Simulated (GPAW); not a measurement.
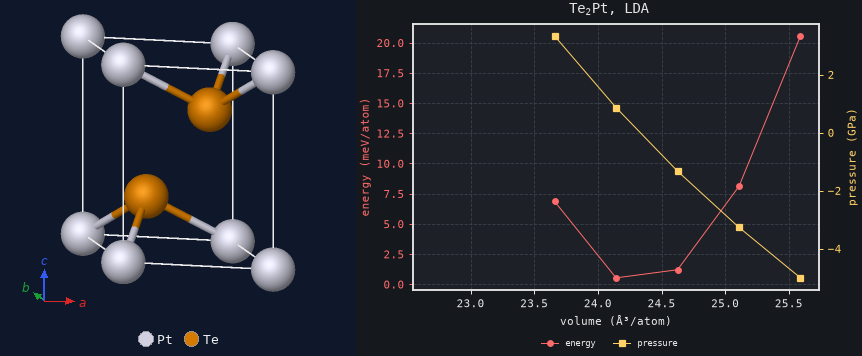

The picture above shows the energy and pressure against volume for Te₂Pt, space group P-3m1 (No. 164). The conventional cell is drawn beside the plot.

Cell as given: a = 4.010 Å, b = 4.010 Å, c = 5.201 Å, α = 90.00°, β = 90.00°, γ = 120.00°; 3 atoms.

Calculation (GPAW 26.7.0): PAW DFT in plane waves, on a grid or in atomic orbitals, no spin polarisation; energies at scaled volumes of the given cell, shape and fractions fixed, counted from the fit's minimum, third-order Birch-Murnaghan fit. Level: LDA.

```
         setting                                 value
          k mesh                                 6×6×4
     occupations                           Fermi–Dirac
  smearing width                               0.05 eV
      potentials  GPAW PAW data sets (gpaw data 1.2.1)
     wave cutoff                                600 eV
program settings                              basis pw
```

The points at volume 22.69 Å³/atom and 23.18 Å³/atom are left out of the plot. What values does the calculation give there?

| volume (Å³/atom) | energy (meV/atom) | pressure (GPa) |
| --- | --- | --- |
| 22.69 | 44.23 | 9.24 |
| 23.18 | 21.09 | 6.11 |

Note: spin-orbit coupling left out, heavy elements; the atomic fractions, and in a volume scan the shape, are frozen while scaling, which makes layered, chain and framework solids too stiff.

Run time: the LDA equation of state behind this (3 atoms in its input) took 2.9 min (wall time) on one thread of Arm Neoverse V2. The host was shared with other jobs, which can slow a run.
